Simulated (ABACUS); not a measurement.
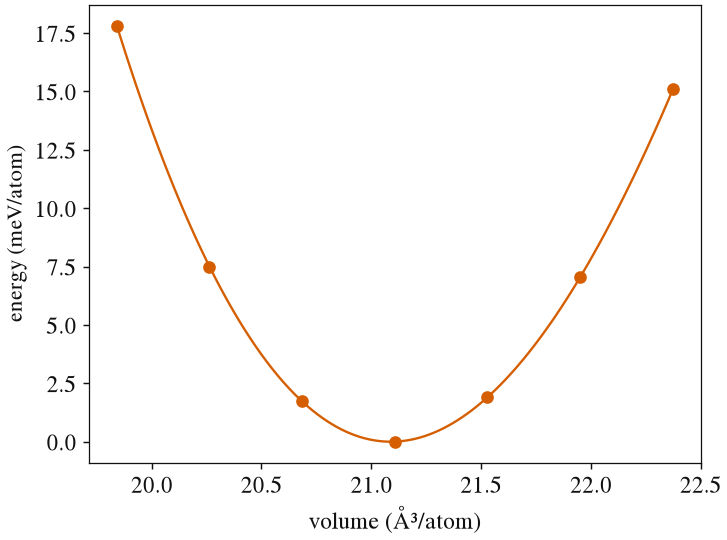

Plotted: energy against volume.

Method: DFT in plane waves or numerical atomic orbitals with pseudopotentials, no spin polarisation; energies at scaled volumes of the given cell, shape and fractions fixed, counted from the fit's minimum, third-order Birch-Murnaghan fit (ABACUS 3.10.1). Level: PBE.

### For which of these solids was it computed?
A. W, Im-3m (No. 229)
B. HfC, Fm-3m (No. 225)
C. GeAs, I4mm (No. 107)
D. Rh, Fm-3m (No. 225)

C, GeAs: energy from 0.00 meV/atom to 17.81 meV/atom, V0 21.09 Å³/atom, B0 69 GPa. The others give: Rh, energy from 1 meV/atom to 101 meV/atom, V0 14.06 Å³/atom, B0 258 GPa; HfC, energy from 0.03 meV/atom to 39.51 meV/atom, V0 12.59 Å³/atom, B0 237 GPa; W, energy from 0 meV/atom to 115 meV/atom, V0 16.21 Å³/atom, B0 301 GPa.

For GeAs, limits of the calculation: the atomic fractions, and in a volume scan the shape, are frozen while scaling, which makes layered, chain and framework solids too stiff.

For W, limits of the calculation: home made orbitals.

Time and hardware: 29 timed runs behind this (PBE equation of state) needed 3.4 s to 2.6 min of wall time each (median 5.4 s), on 4 MPI ranks of various Intel Xeon processors. Launch command: `OMP_NUM_THREADS=1 mpirun -np 4 abacus > log`. The hosts were shared with other jobs.
